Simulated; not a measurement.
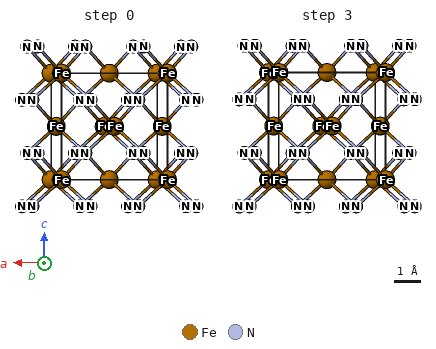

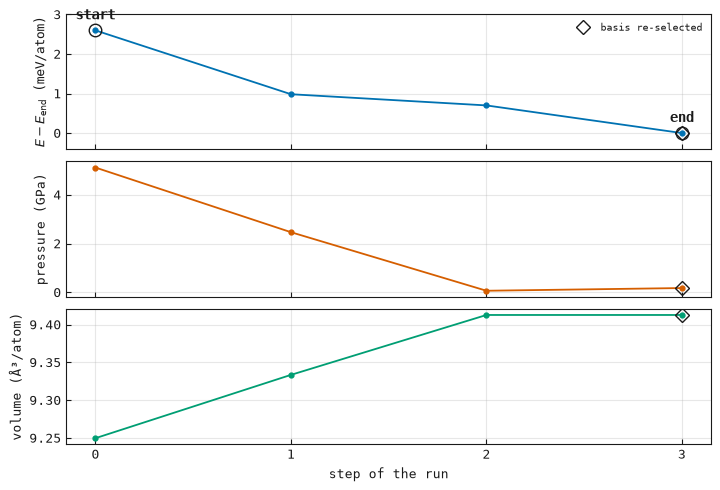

First and last geometry of a relaxation of a crystal of FeN (set up in F-43m) (coarse preliminary run), with the history of the run. The picture is a ball-and-stick view of the conventional cell (4 times the calculation's cell), seen from a free direction. Lengths and directions refer to the drawn axes.

All numbers below come from DFT PBE, scalar-relativistic, plane waves, PAW. Set-up: plane-wave cutoff 420 eV; k-point mesh 8 × 8 × 8; occupations gaussian; smearing width 0.1 eV; no spin polarisation; cell and atoms relaxed; force threshold 0.04 eV/Å; at most 70 steps.

**Read the history and describe the run.**

It converged. After 2 accepted moves (3 points after the start) the energy has fallen by 2.6 meV per atom. All forces vanish by symmetry, so only the cell relaxes. The pressure goes from 5.11 to 0.17 GPa. At 1 point the geometry stayed and the basis and grid were re-selected for the new cell (energy shift of 0.7 meV per atom at most each time). The atoms keep their places relative to the cell (all moves are under 0.005 Å). The volume changes by +1.8 %, with a = b = c 4.198 → 4.223 Å (+0.6 %). Near-neighbour distances that change, for instance: Fe–N 1.818 → 1.829 Å. The space group stays F-43m (No. 216).

The PBE cell relaxation behind this (2 atoms in its input) took 7.7 s of wall time on one thread of Intel Xeon Platinum 8488C (Sapphire Rapids). Launch command: `dft run input.yaml --threads 1 --pin off --max-ram 2048MiB --backend cpu --events-out ev --progress --plain --runs-dir out`. The host was shared with other jobs. The program was a development build.
